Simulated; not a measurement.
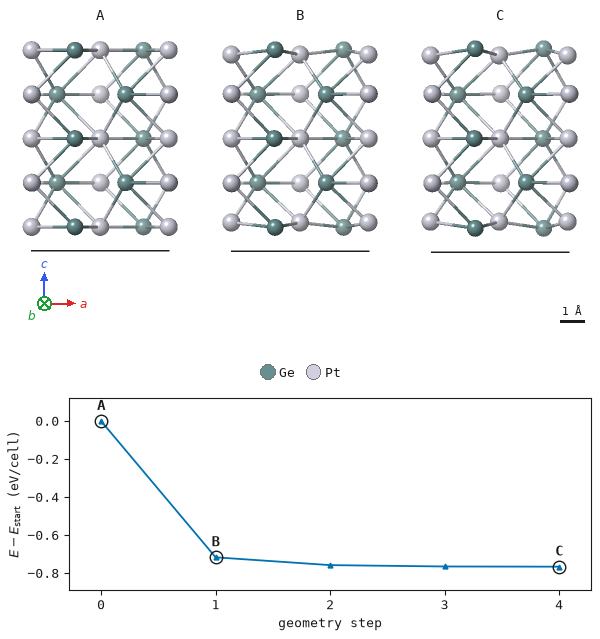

Frames of a relaxation of a slab of composition GePt (cut from the Pnma phase), marked on the history of the run. A ball-and-stick model of the cell of the calculation, outlined in the plane, without the vacuum (origin shifted), seen along the b axis.

Case: (0 1 0) slab, atoms relaxed. The slab is the (0 1 0) face of GePt.

These are results of an electronic-structure code, DFT PBEsol, scalar-relativistic, plane waves, PAW, not measurements. Set-up: plane-wave cutoff 420 eV; k-point mesh 6 × 6 × 1; occupations gaussian; smearing width 0.1 eV; no spin polarisation; dipole correction; atoms relaxed in a fixed cell; force threshold 0.02 eV/Å; at most 60 steps.

Question: Describe the path.

Answer: The largest moves relative to the structure's centre, 0.23 Å, are those of Pt atoms. Largest moves by element: Pt 0.23 Å, Ge 0.12 Å. The lattice vectors keep their values. Some distances before and after: Ge–Pt 2.660 → 2.491 Å, Ge–Pt 2.639 → 2.503 Å, Ge–Pt 2.524 → 2.415 Å, Ge–Pt 2.639 → 2.554 Å. Among the angles between lasting bonds that change: Ge–Pt–Ge 84.4° → 92.1°, Pt–Ge–Pt 132.3° → 125.6°, Ge–Pt–Ge 86.8° → 93.3°. The energy falls by 0.766 eV per cell of the calculation in 4 geometry steps. Largest force component: 1.2 eV/Å at the start, 0.02 eV/Å at the end. From step 0 to 1: Pt atoms move most (0.19 Å), energy −0.717 eV per cell of the calculation. From step 1 to 4: Pt atoms move most (0.05 Å), energy −49.2 meV per cell of the calculation.

```
step  E − E(0), meV/atom  largest force component, eV/Å
   0                0.00                         1.1724
   1              -35.84                         0.2219
   2              -37.89                         0.0755
   3              -38.25                         0.0376
   4              -38.30                         0.0199
```

Cost: the PBEsol relaxation behind this (20 atoms in its input) needed 7.4 min of wall time on 4 threads of Intel Xeon Platinum 8259CL (Skylake/Cascade Lake), with a peak memory of 3.9 GiB. Command: `dft run input.yaml --threads 4 --pin off --max-ram 10240MiB --backend cpu --events-out ev --progress --plain --runs-dir out`. The host was shared with other jobs. The program was a development build.
